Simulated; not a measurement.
System HfBrN (space group Pmmn, No. 59); source of the atomic positions: coordinates from a relaxation with the program, DFT, PBE-D3(BJ), plane waves, PAW.

```
CELL_PARAMETERS angstrom
3.56140 0.00000 0.00000
0.00000 4.11600 0.00000
0.00000 0.00000 8.64055
ATOMIC_POSITIONS crystal
Hf 0.00000 0.50000 0.09999
Hf 0.50000 0.00000 0.90001
Br 0.50000 0.50000 0.34033
Br 0.00000 0.00000 0.65967
N 0.50000 0.50000 0.96369
N 0.00000 0.00000 0.03631
```

Bonds are taken as Br–Hf below 3.1 Å and Hf–N below 2.4 Å; no other contact counts. The graph is simplified in the usual way: terminal and isolated atoms are pruned, two-connected atoms become edges.

What net does this leave?

The result is a binodal (4,6)-connected, two-periodic (layers) net: N is a 4-connected node; Hf is a 6-connected node, in the ratio 1:1. Br becomes part of the edges. The layers lie parallel to (001).

```tsv
node	links	point symbol	coordination sequence
N	4	3·4⁴·6	4 14 22 30 38
Hf	6	3²·4⁴·5⁵·6³·7	6 14 22 30 38
```

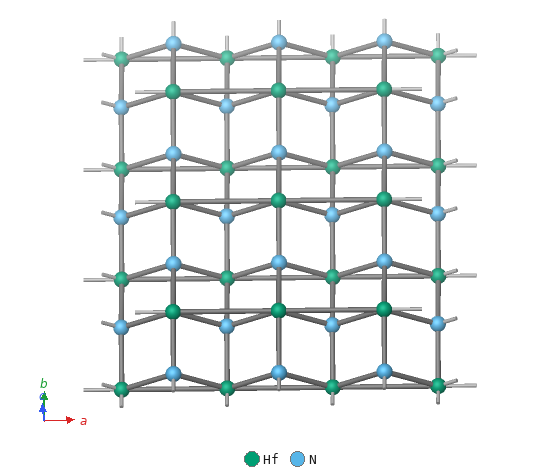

Nodes are coloured by topological kind. One layer is drawn. Short stubs are edges that leave the cut-out.

The PBE-D3(BJ) relaxation behind this (6 atoms in its input) took 58 s (wall time) on one thread of AMD EPYC 7R13 (Zen 3), with a peak memory of 0.65 GiB. Launch command: `dft run input.yaml --threads 1 --pin off --max-ram 29491MiB --backend cpu --events-out ev --progress --plain --runs-dir out`. The host was shared, so the time is rough. The program was a development build.
